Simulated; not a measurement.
## Single-point calculation of Cu$_{2}$O

Cu$_{2}$O (6 atoms in the cell), computed with DFT, PBE, plane waves, PAW, spin-orbit coupling.

The structure derives from an entry of the Crystallography Open Database. The run did not end well. Figures and captions count atoms from 1; the log counts them from 0 in places.

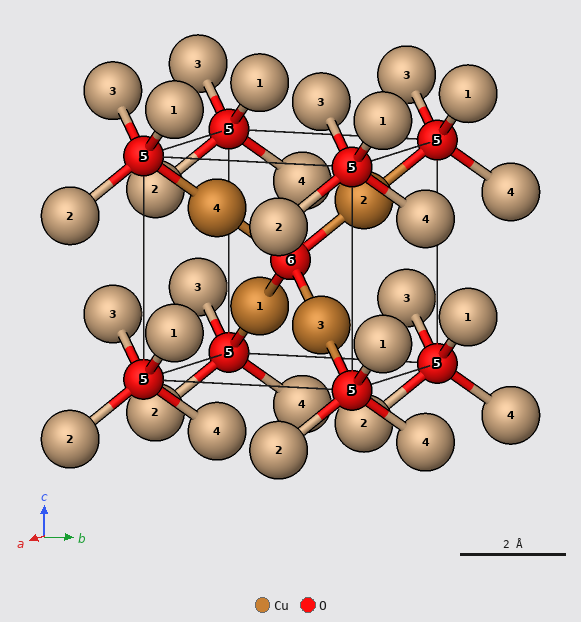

*The structure as given in the input (ball-and-stick view of the cell of the calculation, seen slightly off an axis; neighbours outside the cell are drawn fainter; atoms are numbered from 1 in the order of the input). An atom can appear more than once, as a periodic image.*

Near neighbours in the periodic cell (some may lie outside the picture): Cu has 2 O at 1.86 Å; O has 4 Cu at 1.86 Å.

Input file:
```yaml
crystal:
  lattice:
    - [4.298620355, 0.0, 0.0]
    - [0.0, 4.298620355, 0.0]
    - [0.0, 0.0, 4.298620355]
  atoms:
    - { symbol: Cu, position: [0.25, 0.25, 0.25] }
    - { symbol: Cu, position: [0.25, 0.75, 0.75] }
    - { symbol: Cu, position: [0.75, 0.75, 0.25] }
    - { symbol: Cu, position: [0.75, 0.25, 0.75] }
    - { symbol: O, position: [0.0, 0.0, 0.0] }
    - { symbol: O, position: [0.5, 0.5, 0.5] }
basis:
  ecutwfc: 420
  ecutrho_ratio: 4
kpoints:
  mp_grid: { grid: [8, 8, 8] }
hamiltonian:
  xc: pbe
scf:
  occupations: { method: gaussian, width: 0.05 }
  max_iter: 1
output:
  forces: true
  stress: true
magnetization:
  noncollinear: true
  spin_orbit: true
```

Hardware: 4 threads of Intel Xeon (Sapphire Rapids), 32 GiB of memory available, shared host.

Launched with:
```bash
dft run input.yaml --threads 4 --pin off --max-ram 7168MiB --backend cpu --events-out ev --progress --plain --runs-dir out
```

Output:
```
Engine: dft, x86_64-unknown-linux-gnu
Pseudopotentials: kind: paw_fr
Pseudopotential: Cu, paw_fr, valence charge 19, recommended cutoff 420 eV (normal), Cu.paw#standard-fr
Pseudopotential: O, paw_fr, valence charge 6, recommended cutoff 420 eV (normal), O.paw#standard-fr
Functional definition: PBE
  parameter kappa = 0.804
  parameter beta = 0.06672455060314922
  exchange = pbe_x(kappa = kappa, mu = beta*pi^2/3)
  correlation = pbe_c(beta = beta)
non-collinear run that drives no moment, with spin-orbit: no starting moment large enough to seed its density (crystal.atoms[].spin), no starting occupations that ask for one, no magnetisation constraint and no magnetic field, so the semilocal B_xc is pinned to zero
Crystal: 6 atoms, lattice volume = 79.430 Å³
Basis set: ecut = 420 eV, 1551 PW (Γ), exchange–correlation on 60×60×60 points (8 copies of the dense FFT grid, shifted against one another)
Bands: 106, of which v1, the nominal top of the filled ones, is band 88 counted from 1 (87 counted from 0)
Symmetry: 48 space group operations + 48 with time reversal
Magnetic group: BNS 224.111 (UNI 1613), of the structure as read, at distance tolerance 4.3e-5 Å
k-points: 35 of 512
Projection manifold: j_resolved (fully-relativistic pseudo-atomic orbitals)
Non-local potential: Cu, projectors of the file, l = 0: 3, l = 1: 4, l = 2: 6, l = 3: 2
Non-local potential: O, projectors of the file, l = 0: 2, l = 1: 4, l = 2: 2
PAW form: soft (Blöchl's): semilocal exchange-correlation on the pseudo side does not see the compensation charge
PAW one-centre angular grid: Cu, 590 points (default); XC on 64 Gauss nodes
PAW one-centre angular grid: O, 110 points (default); XC on 64 Gauss nodes
Initial density: superposition of atomic densities (chi_scale 0.1, normalization cell, long waves kept (reshape's long-wave potential 0.00 eV rms))
Initial wavefunctions: pseudopotential atomic-orbital guess
Functional: x = pbe(κ = 0.804, μ = 0.2195149727645171), c = pbe(β = 0.06672455060314922)
iter 1 solved again at ethr=2.25e-3 eV; its pass at ethr=3.10e-3 eV (dr2=1.98e0 eV) is discarded
SCF iter   1: F=—  HF=-27634.565396 eV  |F-HF|=—  |Δ(HF+E_count)|=         —  Δρ=6.96e-2  dr2=2.04e0  dr2_m=0.00e0 (ungated)  ethr=2.25e-3  |M|=0.00e0 ∫|m|=0.00e0 μB  |m|>n=0.0e0 m-floor=0.0e0 τ_xc=0.0e0  β_m=0.30  ⟨swp⟩=1.0  Hψ=12856  notcnv=0
preconditioner: auto → Resta (q_TF=auto, 2.775 Å⁻¹)  ε∞=11.4  [insulator: Δε(μ)=0.421 eV  Ē_g=9.686 eV  σ=0.050 eV  W_gap=1.00  n_scr=26 (ndim 8)  ℏωp=31.2 eV  f_vac=0.007  D(μ)=0.00/eV (n_scr^D=0)  ε∞_Penn≈11.4]
spin=Noncollinear: Resta preconditioning applied to the charge; magnetization (m_x, m_y, m_z) channels mix plain (no charge-response kernel on spin).
Error: did not converge after 1 iterations: dr2 = 2.04e0 (threshold 1.00e-7), under the density mixer `msr1`, which `scf.mixing.algorithm: auto` chose by the deck's other keys (type `scf.mixing.algorithm: msr1` to keep it); raise `scf.max_iter`, which need not help a stalled SCF, or adjust the mixing (`scf.mixing`) or, under a smearing, its width (`scf.occupations.width`, in either direction: another width is another result); this SCF holds its density and magnetisation to the symmetry operations that it keeps, and cannot end on a state that breaks one of them: if the state sought breaks one, re-run with `crystal.symmetry.detect: false`, without `crystal.symmetry.time_reversal: true`, on a non-collinear deck whose state breaks time reversal, with `crystal.symmetry.time_reversal: false` beside it (there exact exchange or a DFT+U term alone can polarise the run; a magnetic state wants starting moments), where the deck allows it (that run may end on another state, and need not converge either); this run sums exchange and correlation on more points than the dense box has (`basis.xc_grid`), where a deck that converges on the dense box may not converge: try another level (where the key is left out runs that use forces, runs that use the stress, dielectric runs by a finite field, finite-displacement phonons, runs of phonons.displacement_patterns under a GGA or a meta-GGA, phonons by method: dfpt, dielectric runs by the response, runs on support functions, runs on PAW files under a meta-GGA or a hybrid on one, runs at kind: all_electron or under a hybrid on a GGA, runs under a text's formulas of a gradient, and runs on PAW files that evaluate rPW86 or Becke's exchange or LYP's correlation can take a finer level, which can go by the root key accuracy; a number is taken as typed), or, where it is served, `1`, the dense box, on which forces and the stress change with where the atoms sit on the grid; a lower level also moves a field's Born charges, by the response (dielectric, § Limitations, in the input reference) or by a finite field; under a meta-GGA, try another mixer (`scf.mixing.algorithm: anderson` or `broyden`); mind that the stability of the state on which such a run converges can go unchecked at the default of `scf.lower_state_search`; see `basis.xc_grid`, Limitations — the other mixer that `auto` picks from is left to try (`scf.mixing.algorithm: broyden`); it can need more iterations, either can converge an SCF that the other leaves open, and the two can end on different states; the input reference at `scf.mixing.algorithm` says more, and from which start to try it
```

Outcome:

- outcome: not converged
- space group (tolerance 0.01 Å): Pn-3m (224)
- wall time: 3.3 s (CPU time 13 s)
- peak memory: 0.98 GiB

What went wrong:

The input was spoiled on purpose: too few SCF iterations. The cap is below what the field needs. The run did not converge: “did not converge after 1 iterations: dr2 = 2.04e0 (threshold 1.00e-7), under the density mixer `msr1`, which `scf.mixing.algorithm: auto` chose by the deck's other keys (type `scf.mixing.algorithm: msr1` to keep it) …” Its last values are not results.
